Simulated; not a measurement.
```
Al Nb Ge
1.0
     5.19379    0.00000    0.00000
     0.00000    5.19379    0.00000
     0.00000    0.00000    5.19379
Al Nb Ge
1 6 1
Cartesian
  2.5969 2.5969 2.5969
  0.0000 2.5969 3.8951
  2.5969 1.2987 0.0000
  3.8951 0.0000 2.5969
  0.0000 2.5969 1.2987
  2.5969 3.8951 0.0000
  1.2987 0.0000 2.5969
  0.0000 0.0000 0.0000
```

Space group Pm-3. The cell comes from a database of computed structures, not from a measurement.

Method: DFT PBE, scalar-relativistic, plane waves, PAW.

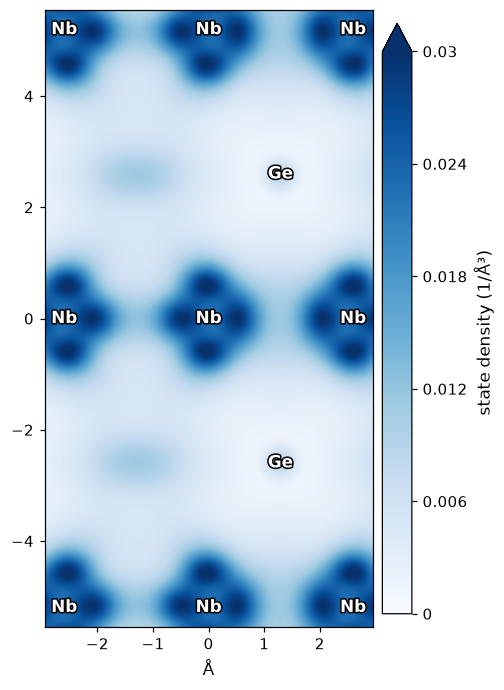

Nb6AlGe. Density of the Kohn–Sham states from 0.0 to +1.2 eV about the Fermi level (the empty states just over the Fermi level), scaled to one electron a cell: a map on the (010) plane of the conventional cell.

Core electrons are frozen (PAW), so the fields are smoothed inside the atomic spheres.

Which atoms and orbitals make up these states?

Projected on a minimal set of atomic orbitals (Löwdin), they are Nb 4d (90 %). In space (atomic cells sized by Bader volumes) the density divides as Nb about 90 %, Ge little and Al little.

Cost of the run: 25 s on 2 threads of Arm Neoverse N1 (shared host), peak memory 0.56 GiB.
